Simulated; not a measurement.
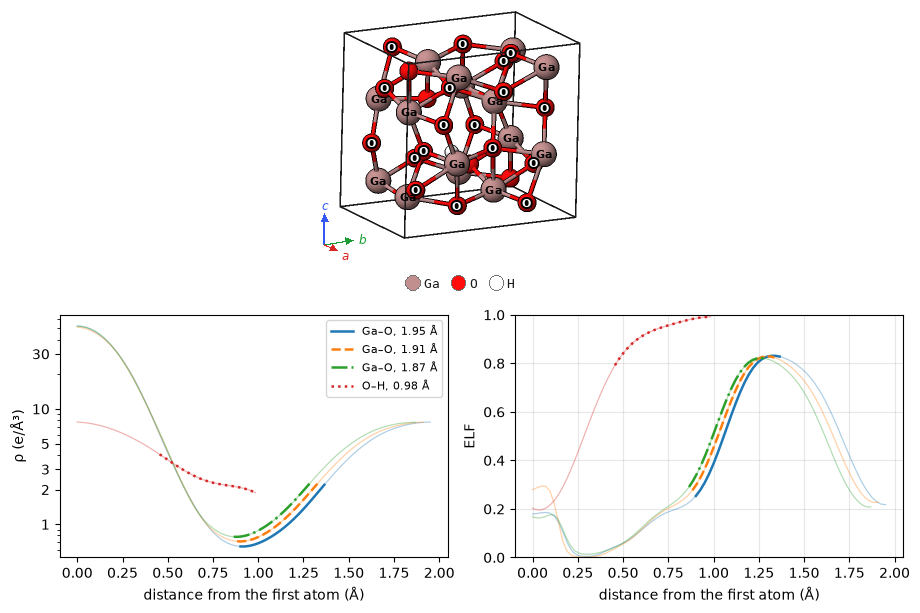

Ga15HO24 (cell charge −1, with a compensating background) (cell with a defect). Valence pseudo-density and ELF along straight lines between neighbouring atoms. Thin, pale parts lie inside the atomic spheres. The structure is drawn too.

Spin-polarised.

Method: DFT PBE, scalar-relativistic, plane waves, PAW.

In a PAW calculation such maps are meaningful between the atoms, not at the nuclei.

What can be read from the curves?

Answer. Ga–O (1.95 Å): the density is about 0.66 e/Å³ at the midpoint; the ELF peaks at about 0.85 in the valence shell of O, 0.6 Å from its nucleus, and is about 0.35 at the midpoint.
Ga–O (1.91 Å): ρ at the midpoint is about 0.73 e/Å³; the ELF peaks at about 0.85 in the valence shell of O, 0.6 Å from its nucleus, and is about 0.35 at the midpoint.
Ga–O (1.87 Å): ρ at the midpoint is about 0.8 e/Å³; the ELF peaks at about 0.80 in the valence shell of O, 0.6 Å from its nucleus, and is about 0.40 at the midpoint.
O–H (0.98 Å): ρ at the midpoint is about 3.7 e/Å³; the ELF climbs to about 1 towards the hydrogen, as it does in any bond to H (an ordinary covalent bond to hydrogen).

A run of the PBE relaxation behind this (40 atoms in its input) took 4.8 min of wall time on 8 threads of Arm Neoverse V1, with a peak memory of 3.1 GiB. Command: `dft run input.yaml --threads 8 --pin off --max-ram 22528MiB --backend cpu --events-out ev --progress --plain --runs-dir out`. The host was shared with other jobs. The program was a development build.
